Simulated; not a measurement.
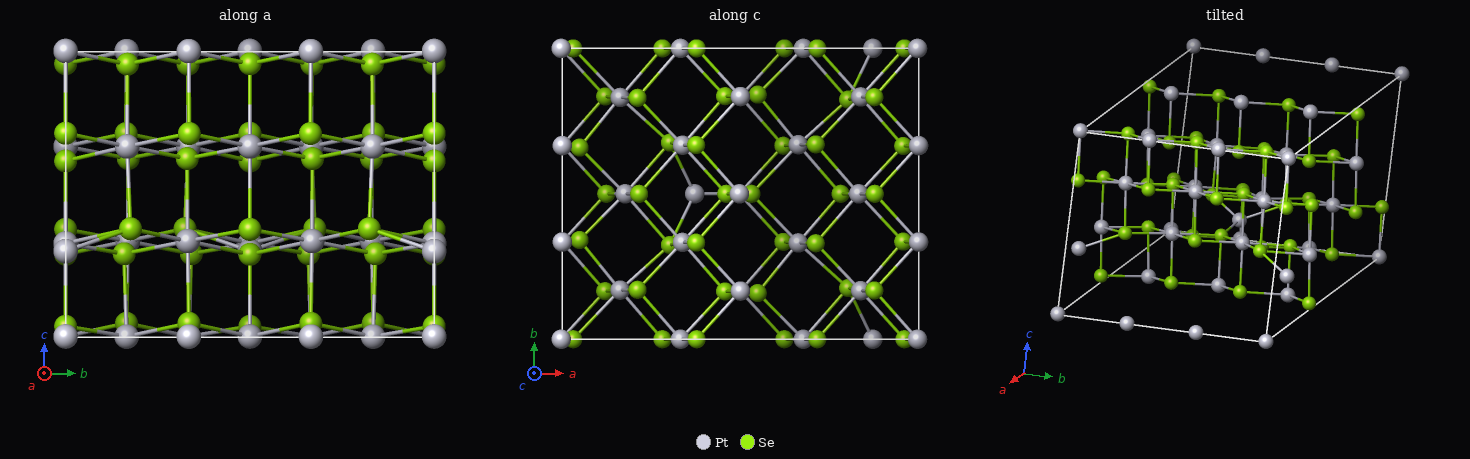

The figure gives a ball-and-stick picture of the atoms, viewed along the a axis, along the c axis and slightly off an axis. The box is the conventional unit cell; atoms on or close to its faces, edges and corners are drawn wherever they repeat. Cell: a = 14.536 Å, b = 11.255 Å, c = 9.192 Å, α = 90.00°, β = 108.46°, γ = 90.00°.

The stoichiometry is Pt₅Se₉. Its lattice is base-centred monoclinic, its space group Cm (No. 8). It has 56 atoms to the cell (20 Pt, 36 Se). With all contacts inside bonding distance counted, the coordination numbers are Pt 3 to 6 (mean 5.7) and Se 3 to 4 (mean 3.2). Some metal-metal contacts may not be counted. The bonds build a three-dimensional framework.

The cell started as a structure listed in the Materials Project, repeated into a supercell with a point defect put in. The atoms were relaxed in a fixed cell with the program, DFT PBE, scalar-relativistic, plane waves, PAW.

The PBE relaxation behind this (28 atoms in its input) needed 5.4 min (wall time) on 4 threads of Arm Neoverse V2, with a peak memory of 3.7 GiB. The host was shared, so the time is rough. The program was a development build.
